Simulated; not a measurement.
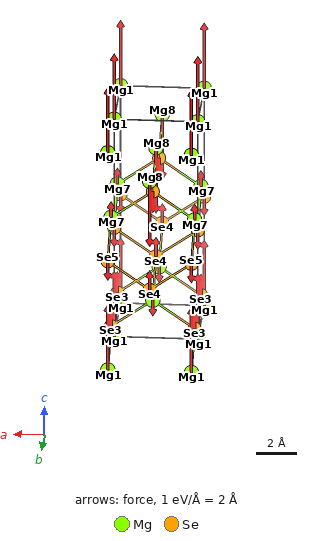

Starting geometry of an interface cell of composition MgSe with the computed forces as red arrows. Style: ball-and-stick. Shown: the cell of the calculation, repeated 1 × 2 × 1 with one cell outlined, from a free direction.

Case: antiphase boundary on (0 0 1), species swapped.

Theory: DFT PBEsol, scalar-relativistic, plane waves, PAW. Settings: plane-wave cutoff 420 eV; k-point mesh 6 × 6 × 2; occupations gaussian; smearing width 0.05 eV; no spin polarisation; cell relaxed at fixed a, b, alpha, beta, gamma; force threshold 0.02 eV/Å; at most 45 steps.

Is this structure relaxed? If not, where do the atoms go?

Answer. It isn't relaxed: the largest force vector, on Mg atoms, is 1.81 eV/Å. The final displacements follow the starting forces only in part (cosine between the two patterns 0.73). Over 4 accepted moves (5 points after the start) the energy falls by 0.945 eV per cell of the calculation. Largest force component: 1.8 eV/Å at the start, 0.0037 eV/Å at the end. The pressure goes from 3.90 to 2.51 GPa. The SCF was repeated once at an unchanged geometry on a basis and grid sized afresh for the cell, which shifted the energy by 0.6 meV per cell of the calculation at most. The largest moves relative to the cell, 0.36 Å, are those of Se atoms. Largest moves by element: Se 0.36 Å, Mg 0.33 Å. The volume changes by +5.8 %, with a = b unchanged at 4.199 Å, c 11.876 → 12.560 Å (+5.8 %). Among the contacts that change: Mg–Mg 2.571 → 3.065 Å, Se–Se 2.571 → 2.405 Å, Mg–Se 2.571 → 2.640 Å, Mg–Se 2.571 → 2.522 Å. Bond angles that change, for instance: Se–Se–Se 109.5° → 121.6°, Se–Mg–Se 109.5° → 105.4°, Mg–Se–Mg 109.5° → 105.4°.

The PBEsol cell relaxation behind this (8 atoms in its input) took 78 s of wall time on 2 threads of Arm Neoverse V2, with a peak memory of 0.69 GiB. Command: `dft run input.yaml --threads 2 --pin off --max-ram 5120MiB --backend cpu --events-out ev --progress --plain --runs-dir out`. The host was shared, and the program was a development build.
